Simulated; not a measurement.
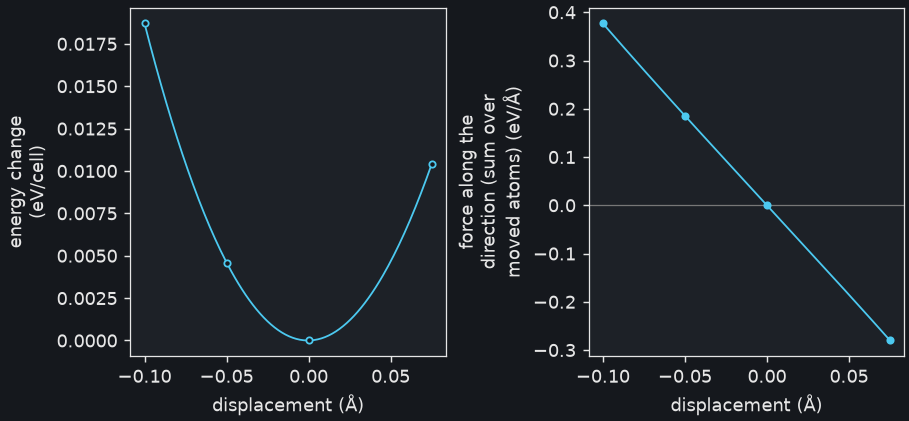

Figure. Energy change and force along the direction (sum over moved atoms) against displacement for BaF₂, space group Fm-3m (No. 225).

The energy rises on both sides of the starting structure, which is therefore the lowest of these points. The energy change is 0.0187 eV/cell at displacement −0.100 Å and 0.0104 eV/cell at 0.075 Å; the lowest computed point is at displacement 0.000 Å (0.0000 eV/cell), and no other minimum shows. The force along the direction (sum over moved atoms) falls from 0.3767 eV/Å at displacement −0.100 Å to −0.2802 eV/Å at 0.075 Å, and changes sign near 0.000 Å.

Calculation: all atoms of one element of a crystal moved along a line, all else fixed, by plane-wave density functional theory with PAW datasets, free energies less that of the undisturbed cell; scalar-relativistic. Level: r2SCAN, no spin polarisation.

- wave cutoff: 500 eV
- k mesh: 6×6×6
- occupations: Gaussian
- smearing width: 0.05 eV
- k shift: (0, 0, 0) (mesh steps)
- start: as given
- moved element: Ba
- direction: (0.7071, −0.7071, 0) (Cartesian unit vector)

Starting cell:
```yaml
crystal:
  lattice:
    - [0.00000, 3.10005, 3.10005]
    - [3.10005, 0.00000, 3.10005]
    - [3.10005, 3.10005, 0.00000]
  atoms:
    - { symbol: Ba, position: [0.00000, 0.00000, 0.00000] }
    - { symbol: F, position: [0.25000, 0.25000, 0.25000] }
    - { symbol: F, position: [0.75000, 0.75000, 0.75000] }
```

Caveats: reference crystal is not relaxed.

Time and hardware: 4 of the runs behind this (r2SCAN single point; inputs of 3 atoms) needed 3.7 to 18 s of wall time each, on one thread of Arm Neoverse V1 (where recorded). Launch command of the longest: `dft run input.yaml --threads 1 --pin off --max-ram 1228MiB --backend cpu --events-out ev --progress --plain --runs-dir out`. Some hosts were shared, so the times are rough. The program was a development build.
